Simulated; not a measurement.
Read the following structure.

```yaml
crystal:
  lattice:
    - [-3.57682, 0.00000, 0.00000]
    - [0.00000, -3.57682, 0.00000]
    - [0.00000, 0.00000, 14.90535]
  atoms:
    - { symbol: Hf, position: [0.50000, 0.50000, 0.81481] }
    - { symbol: Hf, position: [0.50000, 0.50000, 0.46576] }
    - { symbol: Hf, position: [0.00000, 0.00000, 0.64029] }
    - { symbol: Hf, position: [0.00000, 0.00000, 0.29124] }
    - { symbol: O, position: [0.00000, 0.50000, 0.18519] }
    - { symbol: O, position: [0.00000, 0.50000, 0.53424] }
    - { symbol: O, position: [0.50000, 0.00000, 0.22277] }
    - { symbol: O, position: [0.50000, 0.00000, 0.57182] }
    - { symbol: O, position: [0.50000, 0.00000, 0.74634] }
    - { symbol: O, position: [0.50000, 0.00000, 0.39729] }
    - { symbol: O, position: [0.00000, 0.50000, 0.70876] }
    - { symbol: O, position: [0.00000, 0.50000, 0.35971] }
```

> What would you see if this were drawn?

Formula: HfO₂. Counting shared atoms by their share gives 4 Hf, 8 O, or 12 atoms. Coordination numbers (contacts within bonding distance): Hf 4 to 8 (mean 7.0) and O 2 to 4 (mean 3.5). Some metal-metal contacts may not be counted. The contacts within bonding distance build HfO2 layers parallel to (001).

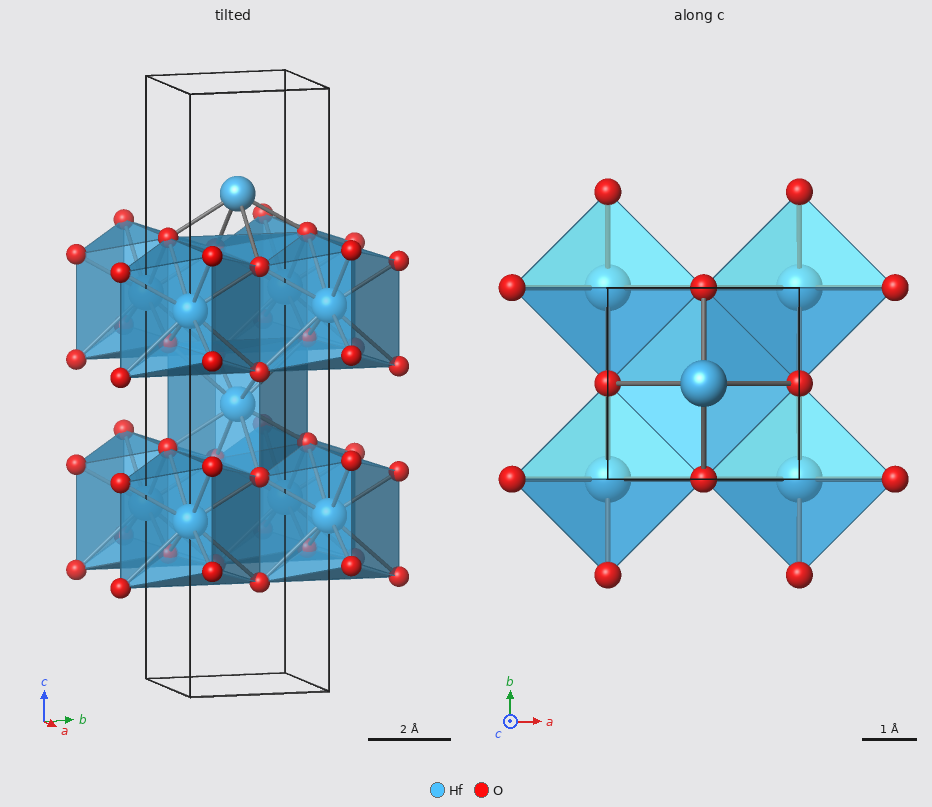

A polyhedral rendering, viewed slightly off an axis and along the c axis. The parallelepiped is the simulation cell. Some neighbours outside the box are added. Colours: hafnium blue, oxygen red.

Provenance: a structure listed in the Materials Project. The crystal was then opened or pressed together across a cut. It was run through an electronic-structure code as a DFT input.

At this level of theory the run's own cell isn't at rest (stretched, at -4 GPa and forces up to 2.6 eV/Å), so its distances can differ from those at equilibrium, the more so the softer the solid.

The r2SCAN single point behind this (12 atoms in its input) needed 84 s (wall time) on 2 threads of virtual AMD Turin (Zen 5), with a peak memory of 1.1 GiB. Command: `dft run input.yaml --threads 2 --pin off --max-ram 5120MiB --backend cpu --events-out ev --progress --plain --runs-dir out`. The host was shared with other jobs. The program was a development build.
